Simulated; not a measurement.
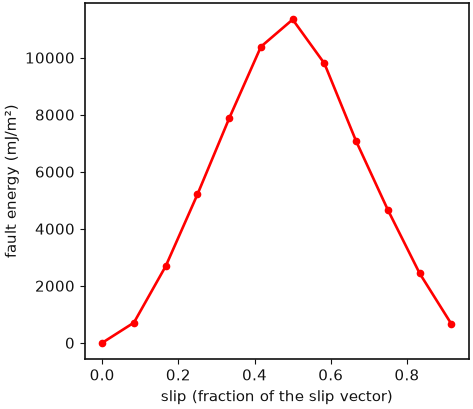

The plot gives the computed fault energy against slip for BaTiO₃, space group R3m (No. 160).

The given structure:
```
CELL_PARAMETERS angstrom
2.84005 -1.63971 -2.33143
0.00000 3.27941 -2.33143
8.52016 4.91912 6.99430
ATOMIC_POSITIONS crystal
Ba 0.99721 0.99721 0.75153
Ba 0.99721 0.99721 0.08486
Ba 0.99721 0.99721 0.41820
Ti 0.48375 0.48375 0.92268
Ti 0.48375 0.48375 0.25602
Ti 0.48375 0.48375 0.58935
O 0.51025 0.01984 0.91385
O 0.51025 0.01984 0.24718
O 0.51025 0.01984 0.58052
O 0.01984 0.51025 0.91385
O 0.01984 0.51025 0.24718
O 0.01984 0.51025 0.58052
O 0.51025 0.51025 0.07732
O 0.51025 0.51025 0.41065
O 0.51025 0.51025 0.74399
```

Computed with an electronic-structure code: rigid slide of a crystal across a plane by tilting cell vector c, one fault a cell, unrelaxed, by plane-wave density functional theory with PAW datasets, free energies less that of the undisturbed cell; scalar-relativistic. Level: r2SCAN, no spin polarisation.

wave cutoff 500 eV; k mesh 6×6×2; occupations Gaussian; smearing width 0.05 eV; k shift (0, 0, 0) (mesh steps); start relaxed; height of the cut 0 (fraction of cell vector c); slip vector (1, 1) (multiples of cell vectors a and b).

From this curve and the settings, what does the calculation give for the shear traction and gap on the k mesh at the same points?

The shear traction goes from 0 GPa at slip 0.0000 to −27 GPa at 0.9167, not monotonically, with a high of 58 GPa at 0.3333 and a low of −56 GPa at 0.6667. The gap on the k mesh stays open and runs from 2.868 eV at slip 0.0000 to 2.502 eV at 0.9167, with its least value, 0.394 eV, at 0.5000.

```
slip (fraction of the slip vector)  shear traction (GPa)  gap on the k mesh (eV)
                            0.0000                     0                   2.868
                            0.0833                    30                   2.590
                            0.1667                    50                   1.844
                            0.2500                    54                   1.010
                            0.3333                    58                   0.615
                            0.4167                    42                   0.440
                            0.5000                    -6                   0.394
                            0.5833                   -53                   0.472
                            0.6667                   -56                   0.611
                            0.7500                   -47                   1.041
                            0.8333                   -45                   1.901
                            0.9167                   -27                   2.502
```

Note: atoms far too close at some points of the scan.

Cost: 12 of the runs behind this (r2SCAN single point; inputs of 15 atoms) took 18 to 29 s of wall time each (median 22 s), on 2 threads of Intel Xeon 6975P-C (Granite Rapids). Launch command: `dft run input.yaml --threads 2 --pin off --max-ram 5120MiB --backend cpu --events-out ev --progress --plain --runs-dir out`. The hosts were shared, so the times are rough. The program was a development build.
